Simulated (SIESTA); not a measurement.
**Energy of TiC along an even scaling of the cell**

System: TiC (2 atoms in the cell).
Method: Kohn-Sham DFT of a periodic cell, PBE, PseudoDojo 0.4 standard, converted to PSML, no spin polarisation (SIESTA 5.4.2).

The 7 runs differ only in the geometry, by an even scaling of the cell at fixed fractional positions. The structure derives from a Materials Project entry.

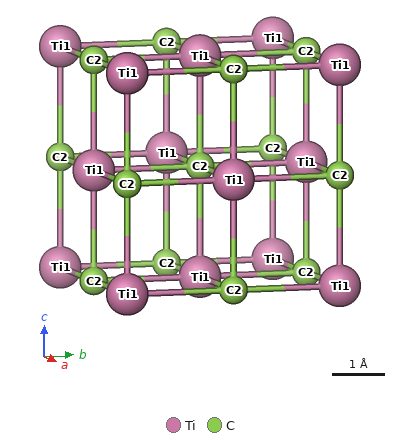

Figure 1. The structure of run 4 (ball-and-stick view of the cell 4 times as large as that of the calculation, set on its symmetry axes, seen slightly off an axis; atoms are numbered from 1 in the order of the input). An atom can appear more than once, as a periodic image.

### Input of run 4
```
SystemName                      TiC
SystemLabel                     TiC
NumberOfSpecies                 2
NumberOfAtoms                   2
%block ChemicalSpeciesLabel
  1  22 Ti
  2   6 C
%endblock ChemicalSpeciesLabel

UseStructFile                   true

%block kgrid.MonkhorstPack
   11   0   0  0.0
    0  11   0  0.0
    0   0  11  0.0
%endblock kgrid.MonkhorstPack
XC.Functional                   GGA
XC.Authors                      PBE
PAO.BasisSize                   DZP
PAO.EnergyShift                 0.003 Ry
Mesh.Cutoff                     800 Ry
OccupationFunction              FD
ElectronicTemperature           0.05 eV
MaxSCFIterations                120
SCF.MustConverge                false
SCF.Mixer.Method                Pulay
SCF.Mixer.Weight                0.25
SCF.Mixer.History               8
SCF.DM.Tolerance                5.0e-05
SCF.H.Tolerance                 1.0e-03 eV
WriteForces                     true
Charge.Mulliken                 end
%block PAO.Basis
  Ti 5
  n=3 0 2
    3.144 0.000
  n=4 0 2
    8.756 0.000
  n=3 1 2
    3.568 0.000
  n=4 1 1
    8.756
  n=3 2 2
    6.267 0.000
%endblock PAO.Basis
```

### File TiC.STRUCT_IN of run 4
```
   0.0000000000     2.1657188437     2.1657188437
   2.1657188437     0.0000000000     2.1657188437
   2.1657188437     2.1657188437     0.0000000000
2
1  22    0.0000000000     0.0000000000     0.0000000000
2   6    0.5000000000     0.5000000000     0.5000000000
```

Command:
```bash
siesta TiC.fdf > TiC.out 2>&1
```

Lattice vectors (Å) and fractional positions of run 4:
```
   0.000000    2.165719    2.165719
   2.165719    0.000000    2.165719
   2.165719    2.165719    0.000000
Ti  0.000000  0.000000  0.000000
C   0.500000  0.500000  0.500000
```

Run 5 differs from it as follows:
```diff
-   0.0000000000     2.1657188437     2.1657188437
-   2.1657188437     0.0000000000     2.1657188437
-   2.1657188437     2.1657188437     0.0000000000
+   0.0000000000     2.1800617706     2.1800617706
+   2.1800617706     0.0000000000     2.1800617706
+   2.1800617706     2.1800617706     0.0000000000
```

### Results, with one run withheld

| run | volume per atom (Å³) | free energy per atom, from the lowest run given (meV) | pressure (GPa) |
| --- | --- | --- | --- |
| 1 | 9.548 | 37.40 | 19.27 |
| 2 | 9.752 | 17.17 | 12.64 |
| 3 | 9.955 | 4.98 | 6.68 |
| 4 | 10.158 | 0.00 | 1.40 |
| 5 | 10.361 | ? | ? |
| 6 | 10.564 | 8.87 | −7.98 |
| 7 | 10.767 | 21.57 | −11.93 |

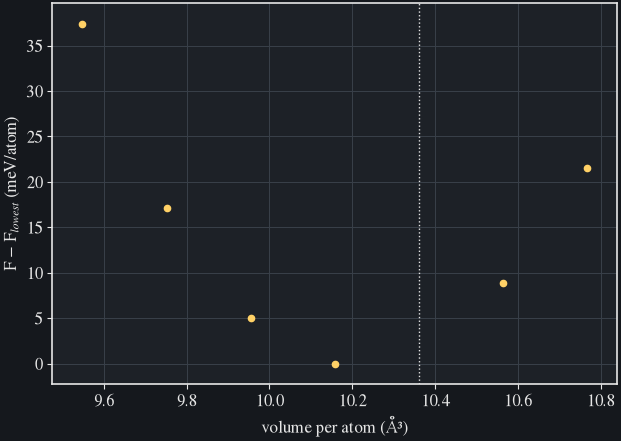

Figure 2. Free energy per atom of the runs given; the dotted line marks run 5.

Fit the runs given and predict run 5.

A cubic polynomial in V^(−2/3) (the Birch–Murnaghan form), fitted to the 6 runs given, misses them by at most 0.01 meV per atom. With x = V^(−2/3) − 0.21389 Å⁻², it reads F = 0.57832 + 1124.6 x + 3.988e+05 x² + 24341 x³ (meV per atom). At run 5 it gives 1.49 meV per atom, and the run itself gives 1.47. The slope of the fit gives a pressure −dF/dV of −3.58 GPa there, and the run prints −3.64 GPa. The two needn't agree exactly: the fit is approximate, and the printed stress carries an error of its own. The fit has its minimum at 10.210 Å³ per atom, where V d²F/dV² gives 251 GPa: the bulk modulus at this level, since symmetry fixes the shape and the positions.

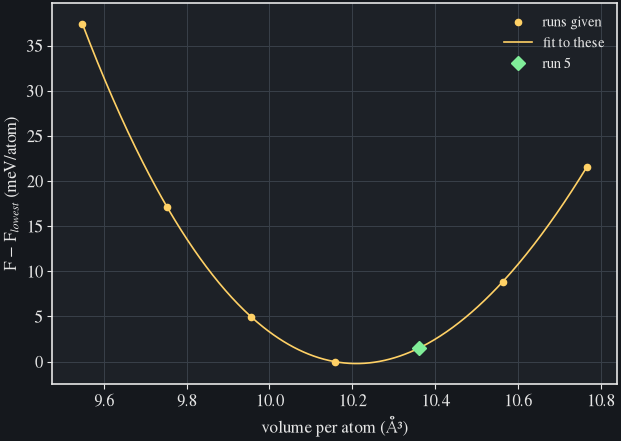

Figure 3. The fit and the withheld run.

### Some lines of the output (run 5)
```
[...]
outcell: Cell volume (Ang**3)        :     20.7222
stepf: Fermi-Dirac step function
siesta: Etot    =     -1772.263899
siesta: FreeEng =     -1772.264898
        iscf     Eharris(eV)        E_KS(eV)     FreeEng(eV)     dDmax    Ef(eV) dHmax(eV)
siesta: E_KS(eV) =            -1780.3862
siesta: E_KS - E_eggbox =     -1780.3862
siesta: Etot    =     -1780.386201
siesta: FreeEng =     -1780.388504
siesta:         Fermi =      -8.082899
siesta: Cell volume =         20.722225 Ang**3
    Orbital volume contribution        =           2.119232 eV
```

Notes: Points of doubt noted for this run: mulliken charges mean little with such far-reaching orbitals. With a small basis of atomic orbitals these values can differ much from converged plane-wave results.

Run times: 7 timed runs behind this (PBE single point; inputs of 2 atoms) took 73 to 86 s of wall time each (median 79 s), on one thread of Arm Neoverse V2. Launch command of the longest: `siesta < TiC.fdf > TiC.out 2>&1`. The hosts were shared, so the times are rough.
